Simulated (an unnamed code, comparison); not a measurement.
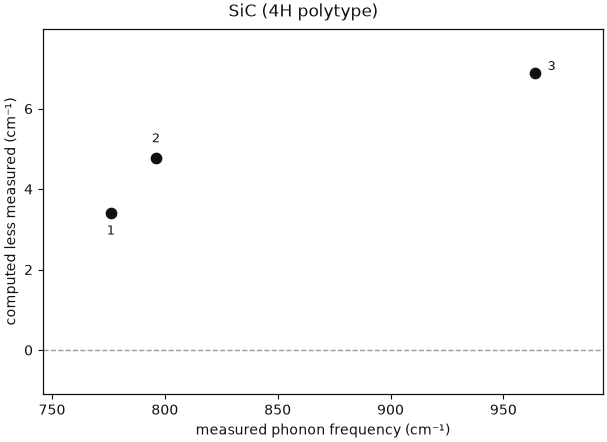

Figure. Comparison of calculated and measured values of the phonon frequency for SiC (4H polytype), space group P6_3mc (No. 186). The deviations are plotted against the measured values. Points: 1 = E2 no.3; 2 = E1 no.3; 3 = A1 no.3 (LO).

The measurement: micro-Raman, 325 nm excitation; film.

Where a cell is printed it is the start; the values come from the cell relaxed at the level named.

The mean deviation, computed less measured, is 5.0 cm⁻¹ and the mean absolute deviation 5.0 cm⁻¹; every computed value is too high. The largest miss is that of A1 no.3 (LO): 970.9 computed against 964.0 cm⁻¹ measured. The values, computed (measured): E2 no.3 779.4 (776.0); E1 no.3 800.8 (796.0); A1 no.3 (LO) 970.9 (964.0).

Method: density functional and related methods for the ideal system with static nuclei, beside a published experiment (unnamed code).

measurement temperature 300 K; method r2SCAN; wave cutoff 500 eV; k mesh 9x9x4.

Cell as given: a = 3.076 Å, b = 3.076 Å, c = 10.071 Å, α = 90.00°, β = 90.00°, γ = 120.00°; 8 atoms.

Note: about the measurement of E2 no.3: Typical spectrum of an epilayer containing triangular defects; points A and B are described together; same mode: the 4H folded TO line at 776 cm⁻¹ is the E2 mode, and only E2 no. 3 of the upper E2 pair has notable Raman activity; room temperature against static nuclei; about the measurement of E1 no.3: Overlaps the 3C-SiC TO peak at the same wavenumber; intensity rises in the triangular-defect region with 3C inclusions; same mode: the upper planar FTO line of 4H is the E1 (TO) mode, the only strong one of that symmetry; a 3C inclusion may add to the peak at the same wavenumber; about the measurement of A1 no.3 (LO): Typical spectrum of an epilayer containing triangular defects; LO mode may shift through plasmon coupling with doping; same mode: the FLO line of a c-axis epilayer is the A1 (LO) mode; light nitrogen doping should shift it little by plasmon coupling.

Notes kept with the whole set of runs made for this paper; some concern runs or levels that aren't shown here:
- Warning in the output of PBE, cutoff lowered to 240 eV gamma on 12×12×4: Warning: basis.ecutwfc = 240 eV is below the records' recommended 420 eV, and the density's cutoff is lower with it unless basis.ecutrho_ratio is high enough to keep the records' density cutoff: compare with a run at a higher cutoff
- The levels marked 'coarse k mesh' or 'cutoff lowered' are unconverged on purpose, to show what the saving costs.
- The runs used are flagged as follows: the cutoff lies below the one recommended for the datasets (PBE, cutoff lowered to 240 eV gamma on 12×12×4).

Run times: 10 of the runs behind this (unnamed code) needed 8.1 s to 30 min of wall time each (median 1.7 min), on 1 to 4 threads of various Arm Neoverse and Intel Xeon processors. Among them: r2SCAN cell relaxation (8 atoms), 11 s on 4 threads; PBE cell relaxation (3 runs, 8 atoms), 8.1 to 39 s each on 1 to 2 threads; r2SCAN phonon run, 2.8 min on 4 threads; PBE phonon run (3 runs), 2.9 to 25 min each on 1 to 2 threads. Launch command of the longest: `dft run input.yaml --threads 2 --pin off --max-ram 5120MiB --backend cpu --events-out ev --progress --plain --runs-dir out`. This isn't a like-for-like benchmark. The hosts were shared, so the times are rough. The unnamed code was a development build.
